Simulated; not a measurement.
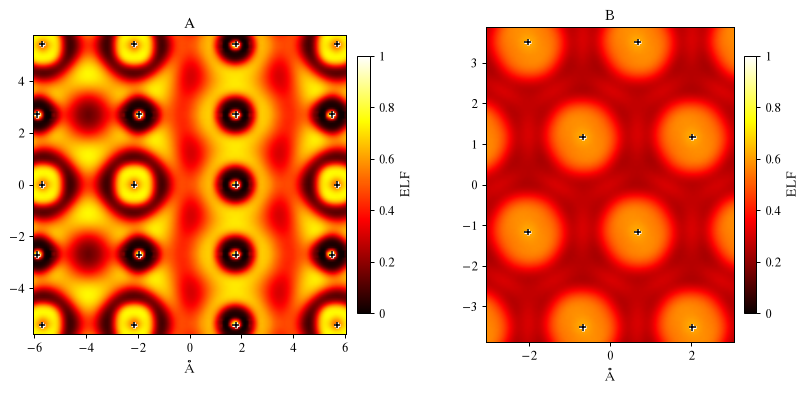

The electron localisation function of 2 systems, each on a plane through atoms (crosses mark nuclei in the plane).

These are results of DFT LDA, scalar-relativistic, plane waves, PAW, not measurements.

System 1: Pt, the (001) plane of the calculation cell. Space group P2₁/m; a point of a scan over the structure, not its minimum; a cell that goes back to a database of computed crystals (as listed there, or changed since), not necessarily the ambient phase; PAW files of the earlier set (soft_1).

```
CELL_PARAMETERS angstrom
2.70829 0.00000 0.00000
-1.35415 2.34545 0.00000
0.00000 0.00000 9.35302
ATOMIC_POSITIONS crystal
Pt 0.59650 0.28899 0.37500
Pt 0.59650 0.28899 0.87500
Pt 0.40350 0.71101 0.12500
Pt 0.40350 0.71101 0.62500
```

System 2: TiAl₂, the (101̄) plane of the conventional cell. Space group Cmmm; a point of a scan over the structure, not its minimum; not relaxed (largest force 0.3 eV/Å); computed pressure about 12 GPa in this cell; computed without spin polarisation; PAW files of the earlier set (soft_1).

### Which map belongs to which system?

Panel A is system 2, TiAl₂: the plane holds Ti and Al. Panel B is system 1, Pt: the plane holds Pt. Pt–Pt (2.71 Å): the ELF is about 0.30 at the midpoint: no localised pair shows between them.

Timing: of two timed runs behind this (LDA single point; inputs of 4 to 6 atoms), the shorter took 18 s of wall time and the longer 26 s, on 4 threads of Arm Neoverse V1. Launch command: `dft run input.yaml --threads 4 --pin off --max-ram 8192MiB --backend cpu --events-out ev --progress --plain --runs-dir out`. The hosts were shared, and the program was a development build.
